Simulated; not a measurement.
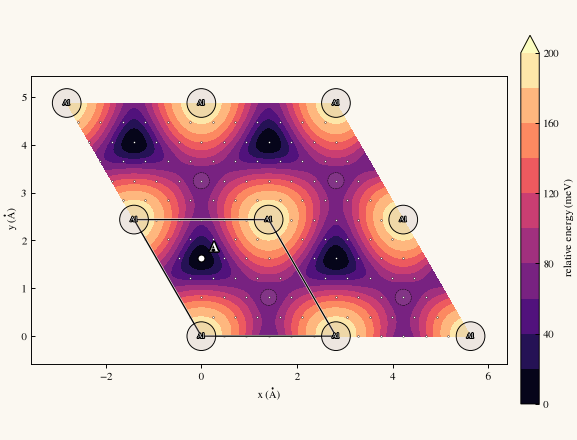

Si on an Al(001) slab cut from the P6_3/mmc phase, its upper half relaxed before the scan (8 atoms of substrate and one adsorbate in a 1 × 1 cell). Si is moved over the surface cell; relaxed at each place: the height of the adsorbate's atoms; substrate rigid; the origin of the map has the adsorbate above Al8. Places are given modulo a cell vector. The map is drawn in real space over the plane of the surface. The grid has 6 × 6 points; 10 points were computed and 26 follow by symmetry. Energies: meV, counted from the lowest grid point. With one adsorbate in each 1 × 1 cell, its nearest image is 2.8 Å away, so neighbouring adsorbates interact. Level of theory: DFT LDA, scalar-relativistic, plane waves, PAW. Settings: cutoff 420 eV, k-mesh 12×12×1, gaussian smearing 0.1 eV, no spin polarisation.

The picture shows filled contours, dots at the grid points, labelled circles for the atoms of the top layer and small ones for the second layer, the outline of one cell of the 2 × 2 shown, one colour for all values above the top of the scale, the point A. Between grid points the surface is interpolated.

### What is the easiest way out of the well at A, and how high is the barrier?

The easiest path leads from the well at a threefold hollow, (2/6, 4/6) of the cell vectors to the well at a threefold hollow over a second-layer Al atom, (4/6, 2/6) of the cell vectors, about 61 meV higher. Its highest point lies about 74 meV above the bottom of the first well on the interpolated surface, at about (0.57, 0.13) of the cell vectors. Seen from the upper well the barrier is about 13 meV. This is the barrier on the constrained surface; relaxing the other coordinates would change it.

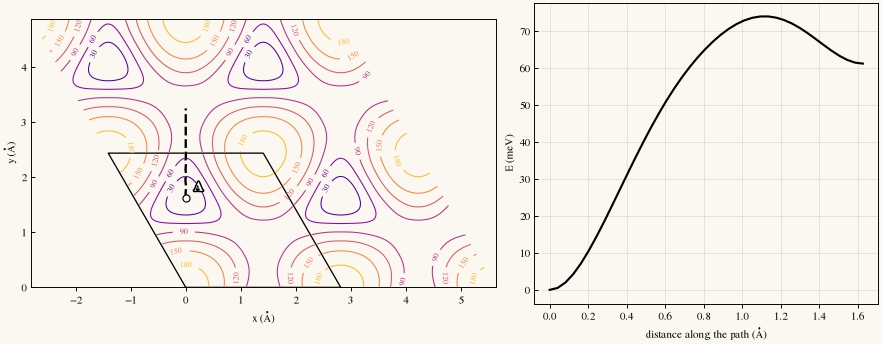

Drawn: contour lines labelled in meV (none above 210), a line along the lowest path, the outline of one cell of the 2 × 2 shown, the energy along the path at the right. Between grid points the surface is interpolated.

PAW datasets: the set soft_1.

The run behind this (9 atoms in its input) needed 13 min (wall time) on one thread of AMD EPYC 7R43 (Zen 3). Launch command: `dft run input.yaml --threads 1 --pin off --max-ram 3072MiB --backend cpu --events-out ev --progress --plain --runs-dir out`. The host was shared, and the program was a development build.
